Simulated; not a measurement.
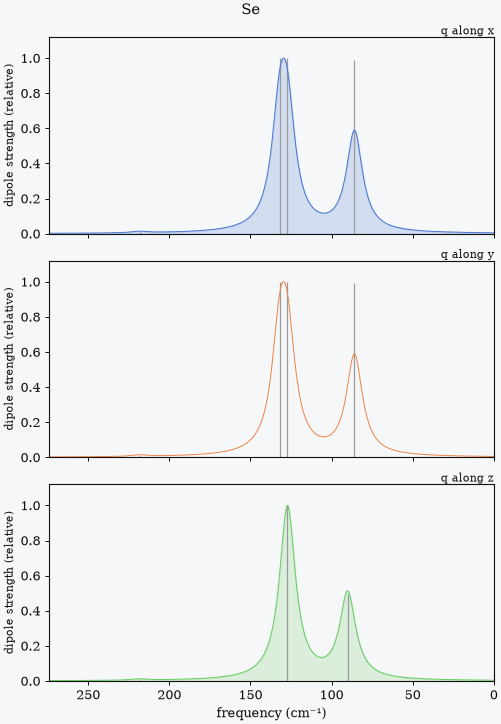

How it was computed, with an electronic-structure code: optical phonons of an insulator on the approach to the zone centre along x, y and z with the field of polar modes, imaginary frequencies are negative; plane waves with PAW datasets. Level: PBE, no spin polarisation.

wave cutoff 420 eV; k mesh 6×6×6; occupations fixed; pressure 0 GPa.

Structure:
```xyz
3
Lattice="4.5257 0.0000 0.0000 -2.2629 3.9194 0.0000 0.0000 0.0000 5.0437" Properties=species:S:1:pos:R:3 pbc="T T T"
Se    0.9893    0.0000    1.6812
Se   -0.4947    0.8568    3.3624
Se    1.7682    3.0626    0.0000
```

Polar optical modes, transverse and longitudinal, for each direction of approach to the zone centre for Se, space group P3_121 (No. 152). Lines are broadened by Lorentzians of 12 cm⁻¹ full width; each panel is scaled to its strongest line.

Along x the polar lines lie at 85.9, 127.2, 132.0 cm⁻¹; along y the polar lines lie at 85.9, 127.2, 132.0 cm⁻¹; along z the polar lines lie at 90.1, 127.2 cm⁻¹ (lines above 2 % of the strongest).

Keep in mind: response not fully shown to be converged on the k mesh; weakly bound, no dispersion correction.

The PBE phonon run behind this needed 12 min of wall time on one thread of Intel Xeon at 2.5 GHz (Skylake/Cascade Lake), with a peak memory of 1.6 GiB. The command was `dft run input.yaml --threads 1 --pin off --max-ram 3072MiB --backend cpu --events-out ev --progress --plain --runs-dir out`. The host was shared, and the program was a development build.
